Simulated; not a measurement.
## Single-point calculation of ZrN

ZrN (slab, 10 atoms in the cell), computed with DFT PBE, scalar-relativistic, plane waves, PAW, no spin polarisation.

The structure derives from an entry of the Crystallography Open Database. It belongs to a series of runs on one base structure; here: (1 1 1) slab cut from the bulk. Figures and captions count atoms from 1; the log counts them from 0 in places.

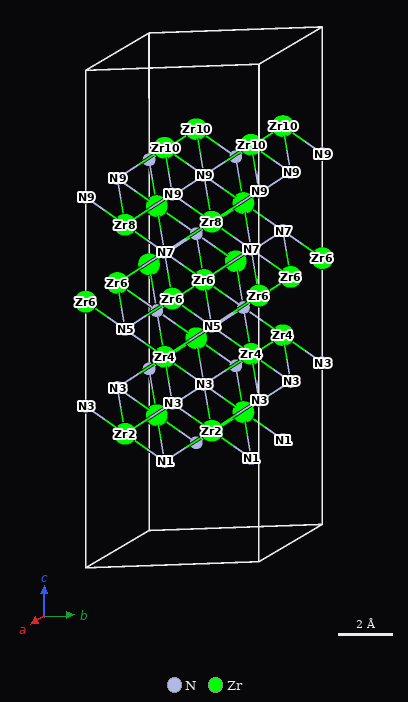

*The input geometry (ball-and-stick view of the 2 × 2 repeat of the cell, with the vacuum cut short, seen slightly off an axis; atoms are numbered from 1 in the order of the input). An atom can appear more than once, as a periodic image.*

Near neighbours in the periodic cell (some may lie outside the picture): N has 3 Zr at 2.30 Å; Zr has 6 N at 2.30 Å; N has 6 Zr at 2.30 Å; Zr has 3 N at 2.30 Å.

Key numbers

| quantity | value |
| --- | --- |
| outcome | converged |
| electrons treated | 85 |
| free energy | −22851.5277 eV |
| work function, top face | 4.40 eV |
| work function, bottom face | 8.11 eV |
| Fermi energy | 5.287 eV |
| gap on the k-point mesh | none (metallic) |
| work function (upper face) | 4.40 eV |
| largest force (length of the vector) | 6.332 eV/Å |
| hardware | 1 thread of Intel Xeon @ 2.50GHz (Skylake/Cascade Lake), 192 GiB of memory available, shared host |
| wall time | 50 s |
| peak memory | 0.57 GiB |

Remarks

Warnings of the run: the exchange-correlation potential is rough where the density is thin. The cell holds an odd number of electrons but the run has no spin polarisation.

Input
```yaml
crystal:
  lattice:
    - [3.2489094157, 0.0, 0.0]
    - [-1.6244547079, 2.8136380886, 0.0]
    - [0.0, 0.0, 26.9372554336]
  atoms:
    - { symbol: "N", position: [0.3333333333, 0.6666666667, 0.2784248016] }
    - { symbol: Zr, position: [0.6666666667, 0.3333333333, 0.3276637346] }
    - { symbol: "N", position: [0.0, 0.0, 0.3769026676] }
    - { symbol: Zr, position: [0.3333333333, 0.6666666667, 0.4261416005] }
    - { symbol: "N", position: [0.6666666667, 0.3333333333, 0.4753805335] }
    - { symbol: Zr, position: [0.0, 0.0, 0.5246194665] }
    - { symbol: "N", position: [0.3333333333, 0.6666666667, 0.5738583995] }
    - { symbol: Zr, position: [0.6666666667, 0.3333333333, 0.6230973324] }
    - { symbol: "N", position: [0.0, 0.0, 0.6723362654] }
    - { symbol: Zr, position: [0.3333333333, 0.6666666667, 0.7215751984] }
basis:
  ecutwfc: 420
kpoints:
  mp_grid: { grid: [12, 12, 1] }
hamiltonian:
  xc: pbe
scf:
  occupations: { method: gaussian, width: 0.1 }
output:
  forces: true
  stress: true
  eigenvalues: true
  write_density: true
  write_potential: true
  elf: true
  volumetric_format: npy
efield:
  axis: 3
  dipole_correction: true
  ramp_width: 0.04
```

Command:
```bash
dft run input.yaml --threads 1 --pin off --max-ram 2560MiB --backend cpu --events-out ev --progress --plain --runs-dir out
```

What the program printed
```
Engine: dft, x86_64-unknown-linux-gnu
Pseudopotentials: kind: paw
Pseudopotential: N, paw, valence charge 5, recommended cutoff 420 eV (normal), N.paw
Pseudopotential: Zr, paw, valence charge 12, recommended cutoff 420 eV (normal), Zr.paw
Functional definition: PBE
  parameter kappa = 0.804
  parameter beta = 0.06672455060314922
  exchange = pbe_x(kappa = kappa, mu = beta*pi^2/3)
  correlation = pbe_c(beta = beta)
Crystal: 10 atoms, lattice volume = 246.240 Å³
Basis set: ecut = 420 eV, 4891 PW (Γ), exchange–correlation on 48×48×384 points (8 copies of the dense FFT grid, shifted against one another)
Bands: 53, of which v1, the nominal top of the filled ones, is band 43 counted from 1 (42 counted from 0)
Symmetry: 6 space group operations
Space group: P3m1 (ITA 156), of the structure as read, at distance tolerance 6.3e-5 Å
k-points: 19 of 144 (time reversal used)
Non-local potential: N, projectors of the file, l = 0: 2, l = 1: 2, l = 2: 1
Non-local potential: Zr, projectors of the file, l = 0: 3, l = 1: 2, l = 2: 2, l = 3: 2
PAW form: soft (Blöchl's): semilocal exchange-correlation on the pseudo side does not see the compensation charge
PAW one-centre angular grid: N, 110 points (default); XC on 64 Gauss nodes
PAW one-centre angular grid: Zr, 590 points (default); XC on 64 Gauss nodes
Initial density: superposition of atomic densities (neutral atoms: chi_scale 0, normalization atom), corrected by the library's trained network
Initial wavefunctions: pseudopotential atomic-orbital guess
Functional: x = pbe(κ = 0.804, μ = 0.2195149727645171), c = pbe(β = 0.06672455060314922)
SCF iter   1: F=—  HF=-22851.877782 eV  |F-HF|=—  |Δ(HF+E_count)|=         —  Δρ=1.56e-2  dr2=1.87e1  ethr=1.77e-3  p=0.115 e·Å  D=8.42e-2 V/Å  ΔV_dip=-2.27 eV  dr2_dipole=1.71e1  V_vac-E_F(+/−)=5.28/7.55 eV  ⟨swp⟩=6.8  Hψ=4693  notcnv=0
efield: sawtooth ramp at fractional position 0.9800 (placed from the atoms, in the widest stretch of the axis that holds none; the zero of the levels goes with the place), width 0.0400; the density the first Hamiltonian is built on has a dipole p = 0.115 e·Å; the dipole correction subtracts the counter field D = 8.42e-2 V/Å, which shifts the + side's vacuum level by -2.27 eV against the − side's; the planar-averaged density in the ramp window peaks in size at 6.7e-5 e/Å³
preconditioner: auto → LDOS  [metal: Δε(μ)=0.025 eV  Ē_g=8.277 eV  σ=0.100 eV  W_gap=0.14  n_scr=48 (ndim 8)  ℏωp=15.9 eV  f_vac=0.438  D(μ)=4.29/eV (n_scr^D=14)  β→1.0]
SCF iter   2: F=—  HF=-22852.306145 eV  |F-HF|=—  |Δ(HF+E_count)|=   4.28e-1  Δρ=5.25e-2  dr2=1.17e2  ethr=1.77e-3  p=0.218 e·Å  D=1.60e-1 V/Å  ΔV_dip=-4.32 eV  dr2_dipole=9.54e1  V_vac-E_F(+/−)=4.01/8.33 eV  ⟨swp⟩=3.2  Hψ=1737  notcnv=0  defer=60  recentre
SCF iter   3: F=—  HF=-22851.638955 eV  |F-HF|=—  |Δ(HF+E_count)|=   6.67e-1  Δρ=9.07e-3  dr2=4.46e0  ethr=1.77e-3  p=0.149 e·Å  D=1.10e-1 V/Å  ΔV_dip=-2.95 eV  dr2_dipole=3.88e0  V_vac-E_F(+/−)=4.81/7.76 eV  ⟨swp⟩=2.2  Hψ=1616  notcnv=0  defer=17
SCF iter   4: F=—  HF=-22851.575541 eV  |F-HF|=—  |Δ(HF+E_count)|=   6.34e-2  Δρ=7.33e-3  dr2=2.17e0  ethr=1.77e-3  p=0.165 e·Å  D=1.22e-1 V/Å  ΔV_dip=-3.27 eV  dr2_dipole=1.74e0  V_vac-E_F(+/−)=4.63/7.91 eV  ⟨swp⟩=1.0  Hψ=1149  notcnv=0  defer=22
SCF iter   5: F=—  HF=-22851.543330 eV  |F-HF|=—  |Δ(HF+E_count)|=   3.22e-2  Δρ=3.99e-3  dr2=8.18e-1  ethr=1.77e-3  p=0.177 e·Å  D=1.30e-1 V/Å  ΔV_dip=-3.49 eV  dr2_dipole=6.43e-1  V_vac-E_F(+/−)=4.54/8.04 eV  ⟨swp⟩=1.1  Hψ=956  notcnv=0  defer=24
SCF iter   6: F=—  HF=-22851.530544 eV  |F-HF|=—  |Δ(HF+E_count)|=   1.28e-2  Δρ=2.34e-3  dr2=3.31e-1  ethr=9.62e-4  p=0.190 e·Å  D=1.39e-1 V/Å  ΔV_dip=-3.75 eV  dr2_dipole=2.94e-1  V_vac-E_F(+/−)=4.39/8.14 eV  ⟨swp⟩=1.5  Hψ=1098  notcnv=0  defer=55
SCF iter   7: F=—  HF=-22851.529678 eV  |F-HF|=—  |Δ(HF+E_count)|=   8.66e-4  Δρ=1.43e-3  dr2=8.57e-2  ethr=3.90e-4  p=0.189 e·Å  D=1.39e-1 V/Å  ΔV_dip=-3.74 eV  dr2_dipole=5.61e-2  V_vac-E_F(+/−)=4.39/8.13 eV  ⟨swp⟩=1.6  Hψ=1130  notcnv=0  defer=55
SCF iter   8: F=—  HF=-22851.527905 eV  |F-HF|=—  |Δ(HF+E_count)|=   1.77e-3  Δρ=4.16e-4  dr2=3.10e-3  ethr=1.01e-4  p=0.188 e·Å  D=1.38e-1 V/Å  ΔV_dip=-3.71 eV  dr2_dipole=6.29e-5  V_vac-E_F(+/−)=4.41/8.12 eV  ⟨swp⟩=2.0  Hψ=1244  notcnv=0  defer=55
SCF iter   9: F=—  HF=-22851.527725 eV  |F-HF|=—  |Δ(HF+E_count)|=   1.81e-4  Δρ=9.32e-5  dr2=1.52e-4  ethr=3.65e-6  p=0.187 e·Å  D=1.38e-1 V/Å  ΔV_dip=-3.71 eV  dr2_dipole=8.96e-5  V_vac-E_F(+/−)=4.41/8.11 eV  ⟨swp⟩=1.9  Hψ=1252  notcnv=0  defer=55
SCF iter  10: F=—  HF=-22851.527727 eV  |F-HF|=—  |Δ(HF+E_count)|=   1.73e-6  Δρ=5.47e-5  dr2=1.04e-4  ethr=1.78e-7  p=0.187 e·Å  D=1.38e-1 V/Å  ΔV_dip=-3.71 eV  dr2_dipole=8.58e-5  V_vac-E_F(+/−)=4.40/8.11 eV  ⟨swp⟩=1.8  Hψ=1155  notcnv=0  defer=55
SCF iter  11: F=—  HF=-22851.527735 eV  |F-HF|=—  |Δ(HF+E_count)|=   8.10e-6  Δρ=5.71e-5  dr2=1.83e-4  ethr=1.22e-7  p=0.187 e·Å  D=1.38e-1 V/Å  ΔV_dip=-3.71 eV  dr2_dipole=1.54e-4  V_vac-E_F(+/−)=4.40/8.11 eV  ⟨swp⟩=1.4  Hψ=1014  notcnv=0  defer=55
SCF iter  12: F=—  HF=-22851.527738 eV  |F-HF|=—  |Δ(HF+E_count)|=   3.49e-6  Δρ=6.88e-6  dr2=1.75e-6  ethr=1.22e-7  p=0.187 e·Å  D=1.38e-1 V/Å  ΔV_dip=-3.71 eV  dr2_dipole=1.65e-6  V_vac-E_F(+/−)=4.40/8.11 eV  ⟨swp⟩=1.4  Hψ=962  notcnv=0  defer=55
SCF iter  13: F=—  HF=-22851.527713 eV  |F-HF|=—  |Δ(HF+E_count)|=   2.52e-5  Δρ=4.18e-6  dr2=1.43e-6  ethr=2.06e-9  p=0.187 e·Å  D=1.38e-1 V/Å  ΔV_dip=-3.71 eV  dr2_dipole=1.25e-6  V_vac-E_F(+/−)=4.40/8.11 eV  ⟨swp⟩=1.9  Hψ=1343  notcnv=0  defer=55
SCF iter  14: F=—  HF=-22851.527713 eV  |F-HF|=—  |Δ(HF+E_count)|=   1.93e-9  Δρ=2.51e-6  dr2=2.96e-7  ethr=1.68e-9  p=0.187 e·Å  D=1.38e-1 V/Å  ΔV_dip=-3.71 eV  dr2_dipole=2.66e-7  V_vac-E_F(+/−)=4.40/8.11 eV  ⟨swp⟩=1.0  Hψ=947  notcnv=0  defer=55
SCF iter  15: F=-22851.527713 eV  HF=-22851.527713 eV  |F-HF|=3.24e-8  |Δ(HF+E_count)|=   8.38e-9  Δρ=8.93e-7  dr2=1.81e-8  ethr=1.18e-10  p=0.187 e·Å  D=1.38e-1 V/Å  ΔV_dip=-3.71 eV  dr2_dipole=1.62e-8  V_vac-E_F(+/−)=4.40/8.11 eV  ⟨swp⟩=23.6  Hψ=8347  notcnv=0
SCF 1 converged in 15 iterations: F = -22851.527713 eV  dr2 = 1.81e-8
  greatest PAW one-centre occupation: 0.996 electrons in one spin orbital (limit 2), on the Zr atom at site 9 (counted from 0), in its partial waves of l = 0
```

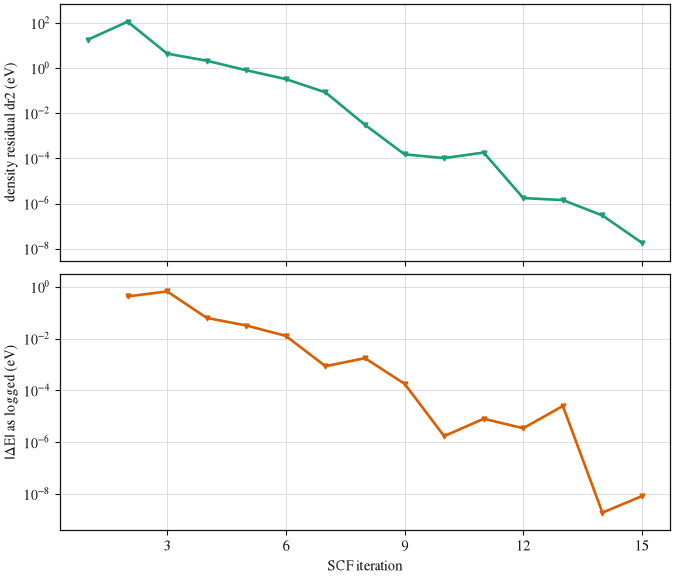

*Convergence of the self-consistent field: density residual dr2 and size of the energy change against the SCF iteration.*

The residual comes down, with one marked jump up, by a factor of about 6, at step 2.

```
WARN: The input density's exchange-correlation potential varies sharply where the density is thin. Do not read a vacuum level from v_tot or v_xc, or from such a field of the output density. On a cell that repeats whose density bears no net charge and no dipole along the vacuum's axis use v_es (v_loc + v_h of the components); under efield.dipole_correction with no amplitude use v_es + v_field, which holds any external_charges[].barrier, or the levels of the report's work_function block, which leave it out; under a non-zero efield.amplitude the vacuum is tilted and has no level; on a cell that repeats and bears such a dipole with no correction it is tilted too, and efield.dipole_correction with no amplitude gives each side of its ramp a level where efield: is served; in a cell that repeats whose density bears a net charge (total_charge, or a fill off its count) it is curved and has none; of a slab under crystal.periodic whose density bears no net charge use v_es, which has a level on each side, short of where the two are joined; of another it falls or rises all the way out and has none; of a slab beside external_charges read slab_vacuum_level instead, which it has where they leave it neutral. The grid or the basis barely resolves most such structure, and the values can differ between equally converged runs; as a rule a tighter scf.convergence.dr2_threshold does not remove it. Where the density itself ripples (under the LDA too) a higher basis.ecutwfc lessens it. The files hold the spikes' plane waves up to the density's cutoff. Files: v_tot and the like, and their columns of v_z.tsv (output.write_potential); v_xc and the like, and their columns of v_comp_z.tsv (output.write_potential_components); where files of the output density stand in their place, no point of their own thin density is over the threshold below, and this is of outcome.potential() and, of a run that writes arrays (npy), the arrays of these names. Measured: with its Gaussian average of σ = 0.25 Å subtracted twice, the exchange-correlation potential is over 0.1 eV at 2 of the grid points where the equally averaged density (valence and model cores) is under 1e-3 e/Å³, and 0.141 eV at the most among them, at an averaged density of 1.5e-7 e/Å³. See output.write_potential in the manual, Limitations
SCF converged after 15 iterations
Free energy (F): -22851.527713 eV
Harris-Foulkes:  -22851.527713 eV  (|F-HF|=3.24e-8)
Internal energy: -22851.498749 eV  (E = F + TS)
E sigma→0 (E₀):  -22851.513231 eV
Entropy (-TS):   -0.028964 eV (-2.896 meV/atom)
Fermi energy:    5.286845 eV
Dipole field:    D = 0.137601 V/Å  (p = 0.187249 e·Å, saw-weighted, corrected)
Work function:   Φ+ = 4.4027 eV   Φ− = 8.1093 eV
Levels:          The Fermi level and band energies are counted from a zero that moves with the ramp; work functions are not
--- Per-component energies (eV) ---
  E_band       = -1133.389630
  E_kinetic    = 2320.488166
  E_local      = -86142.196881  (includes V_loc(G=0)·N_el)
  E_nonlocal   = 617.798671
  E_hartree    = 41954.219453
  E_xc         = -1114.447192
  E_vxc        = -1344.269945  (∫ρ·V_xc dr)
  E_paw        = -15401.141630  (= ΣΔE_a)
  E_vpaw       = -490.481145  (= ΣTr[D̂ρ^β])
  E_aug_tail   = 0.000567  (compensation charges beyond the density's cutoff)
  E_efield     = 0.012883  (sawtooth field / dipole correction)
  E_vefield    = -3.168136  (∫n·V_field dr)
  E_ewald      = 34913.767214
  E_smearing   = -0.028964  (= −TS)
  E_closure    = 0.000000  (closes the sum)
  Σ components = -22851.527713   (vs F -22851.527713, Δ=0.00e0)
--- Forces (eV/Å), atoms counted from 1 ---
  atom   1  N      0.00000000     0.00000000     4.82478262
  atom   2  Zr    -0.00000000     0.00000000    -6.33172405
  atom   3  N      0.00000000    -0.00000000     1.21925432
  atom   4  Zr     0.00000000     0.00000000     0.46069065
  atom   5  N      0.00000000     0.00000000    -0.06365572
  atom   6  Zr    -0.00000000     0.00000000    -0.46501891
  atom   7  N      0.00000000    -0.00000000     0.06845650
  atom   8  Zr     0.00000000    -0.00000000     0.92864857
  atom   9  N      0.00000000     0.00000000     0.10991765
  atom  10  Zr    -0.00000000     0.00000000    -0.75131129
  max |Σ_I F_I| component: 4.03e-5 eV/Å
--- Stress (GPa, compression-positive) ---
       -1.203670       0.000000      -0.000000
        0.000000      -1.203670      -0.000000
       -0.000000      -0.000000      -3.506070
  P = ⅓ Tr σ = -1.9711 GPa (-19.711 kbar)
--- Band table (eV; the first three rows and the last of 19) ---
  k-point 0: bands = ["-44.3119", "-44.2449", "-44.1975", "-43.9862", "-42.8917", "-22.9672", "-22.6401", "-22.2721", "-22.0422", "-22.0422", "-21.9960", "-21.9896", "-21.9896", "-21.9478", "-21.9478", "-21.6333", "-21.6333", "-21.0436", "-20.6038", "-20.6038", "-10.7473", "-10.1257", "-9.4354", "-8.9595", "-6.2796", "-1.9721", "-0.9627", "-0.1688", "-0.1688", "0.3540", "0.4771", "0.4771", "1.3419", "1.3419", "1.7262", "2.1891", "2.1891", "4.1050", "4.3360", "4.9781", "4.9781", "5.1088", "5.2981", "5.2981", "5.6047", "5.9682", "5.9682", "6.3169", "6.8765", "6.8765", "7.2627", "7.2774", "7.2774"]
  k-point 1: bands = ["-44.3045", "-44.2389", "-44.1925", "-43.9809", "-42.8859", "-22.9423", "-22.6300", "-22.2845", "-22.0940", "-22.0603", "-22.0483", "-22.0142", "-21.9999", "-21.9732", "-21.9562", "-21.6814", "-21.6435", "-21.0321", "-20.6610", "-20.6154", "-10.6409", "-10.0639", "-9.4342", "-9.0220", "-6.2717", "-1.8319", "-0.9484", "-0.1136", "-0.0708", "0.0665", "0.5094", "0.7690", "0.9894", "1.3259", "1.7996", "1.8421", "2.0701", "4.0107", "4.1951", "4.7939", "4.9874", "5.0523", "5.3623", "5.4131", "5.6423", "5.9158", "6.1413", "6.5274", "6.7270", "6.9625", "7.4140", "7.4424", "7.5880"]
  k-point 2: bands = ["-44.2838", "-44.2228", "-44.1789", "-43.9666", "-42.8698", "-22.8734", "-22.6130", "-22.3610", "-22.2119", "-22.1984", "-22.1063", "-22.0915", "-22.0305", "-21.9873", "-21.9794", "-21.8074", "-21.6713", "-21.0026", "-20.8130", "-20.6467", "-10.3607", "-9.9145", "-9.4517", "-9.1697", "-6.2383", "-1.4688", "-0.8564", "-0.2742", "0.0103", "0.1717", "0.5124", "0.5704", "0.8348", "1.1835", "1.2731", "1.6975", "1.8419", "3.6779", "4.0407", "4.4154", "4.8501", "4.9983", "5.2557", "5.7590", "5.8331", "6.0894", "6.4999", "6.5144", "6.9837", "7.3491", "7.4990", "7.5967", "7.9601"]
  k-point 18: bands = ["-44.1739", "-44.1538", "-44.1140", "-43.8972", "-42.7921", "-22.7442", "-22.7274", "-22.6898", "-22.5664", "-22.5278", "-22.4890", "-22.3040", "-22.2232", "-22.2182", "-22.1258", "-22.0391", "-22.0106", "-21.1655", "-21.1357", "-20.8673", "-9.6329", "-9.6275", "-9.5206", "-9.1702", "-5.9142", "-0.8384", "-0.7701", "-0.6294", "-0.1675", "0.0632", "0.3655", "0.3730", "0.3875", "0.4759", "0.5567", "0.7487", "0.9431", "3.4441", "4.5618", "4.9326", "4.9875", "5.2487", "6.0901", "6.1677", "6.3311", "6.9976", "7.1782", "7.1896", "7.8117", "7.9594", "8.5326", "8.5684", "8.8891"]
```

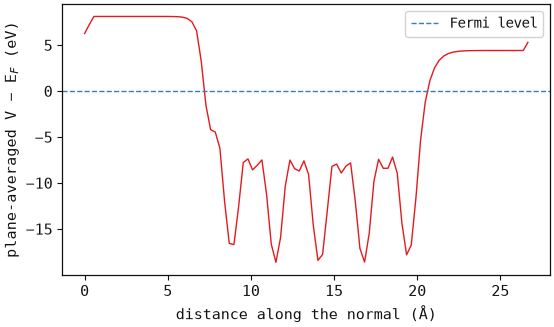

*Plane average of the electrostatic potential energy of an electron across the cell, from the Fermi level.*

The vacuum level lies 4.40 eV above the Fermi level on the upper side and 8.11 eV on the lower.

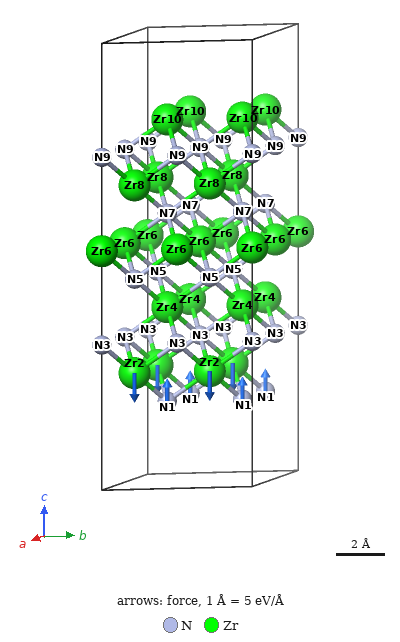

*Forces on the atoms as blue arrows (ball-and-stick view of the 2 × 2 repeat of the cell, with the vacuum cut short, seen slightly off an axis; atoms are numbered from 1 in the order of the input); the smallest are left out.*

The largest act on Zr2 (6.33 eV/Å); N1 (4.82 eV/Å). The geometry is not a stationary point of this energy.

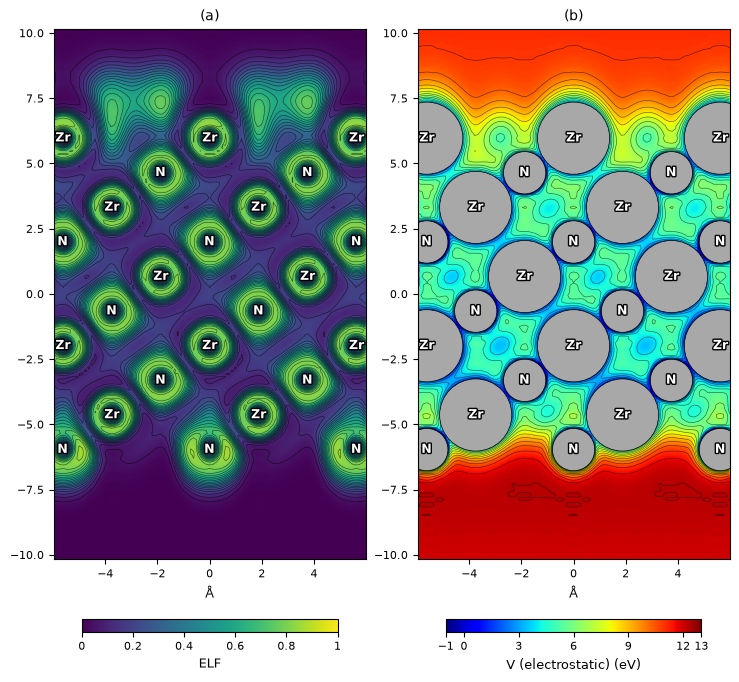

*(a) electron localisation function; (b) electrostatic potential (local pseudopotential plus Hartree) felt by an electron on the (110) plane of the calculation cell, a cut from vacuum to vacuum. Grey discs, where drawn, cover atomic cores.*

Atoms in the plane: N and Zr. Zr–N (2.30 Å): the ELF peaks at about 0.80 in the valence shell of N, 0.7 Å from its nucleus, and drops to about 0.15 between the two atoms (no shared pair; the contact is polar). The strong features right at Zr lie inside the PAW spheres (semicore, d or f shells) and say nothing about bonding. The fields are those of the smooth PAW valence density.
